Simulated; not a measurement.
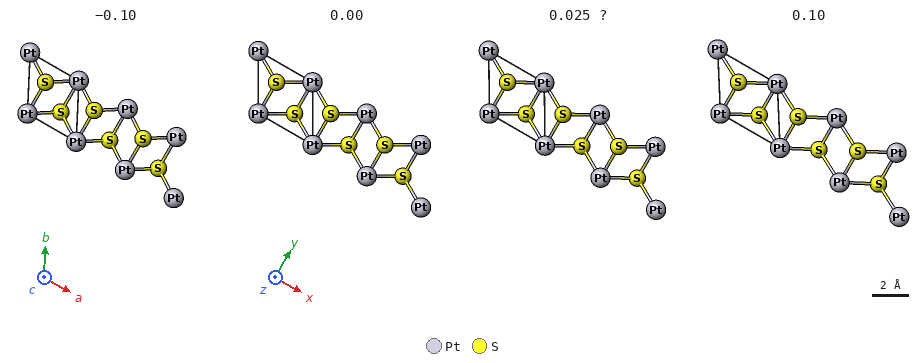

A scan of a crystal of PtS₂ (P-3m1): the cell is strained along x alone, with the atoms kept at their fractional coordinates. x, y and z are the Cartesian axes of the input. Style: ball-and-stick. Shown: the cell of the calculation, repeated 3 × 1 × 2 with one cell outlined, along the c axis.

The calculation used an electronic-structure code, DFT PBEsol, scalar-relativistic, plane waves, PAW. Settings: plane-wave cutoff 420 eV; k-point mesh 12 × 12 × 8; occupations gaussian; smearing width 0.05 eV; no spin polarisation. Energies (free energies at the smearing named) are counted from the cell as listed in its source, which wasn't relaxed.

| strain | E − E(ref) (meV/atom) |
| --- | --- |
| −0.1000 | 166.6 |
| −0.0750 | 83.9 |
| −0.0500 | 31.1 |
| −0.0250 | 4.4 |
| 0.0000 | 0.0 |
| 0.0250 | ? |
| 0.0500 | 45.9 |
| 0.0750 | 90.6 |
| 0.0875 | 117.3 |
| 0.1000 | 146.5 |

> Fill in the missing row.

A straight line between the two neighbours gives 22.9 meV/atom. A cubic through the four nearest rows (−0.0250, 0.0000, 0.0500, 0.0750) gives, with Lagrange weights, (−0.1667)(4.4) + (0.6667)(0.0) + (0.6667)(45.9) + (−0.1667)(90.6) = 14.8 meV/atom. The calculation gives 14.8 meV/atom, so the cubic is right to the digits shown and the straight line 8.1 meV/atom too high, as the curve bends upwards here.

The whole profile:

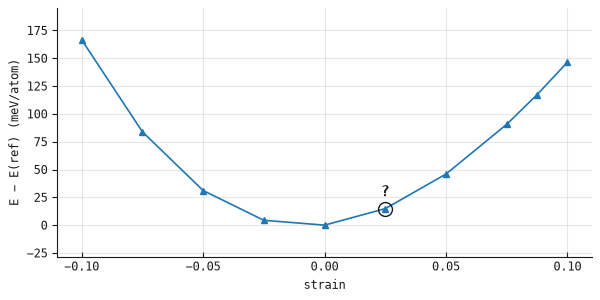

Limits of the set-up: without a dispersion correction the spacing of layers or molecules that only dispersion holds together is unreliable.

Time and hardware: 10 of the runs behind this (PBEsol single point; inputs of 3 atoms) needed 9.3 to 27 s of wall time each (median 18 s), on one thread of Arm Neoverse V1. Launch command: `dft run input.yaml --threads 1 --pin off --max-ram 2560MiB --backend cpu --events-out ev --progress --plain --runs-dir out`. The hosts were shared, and the program was a development build.
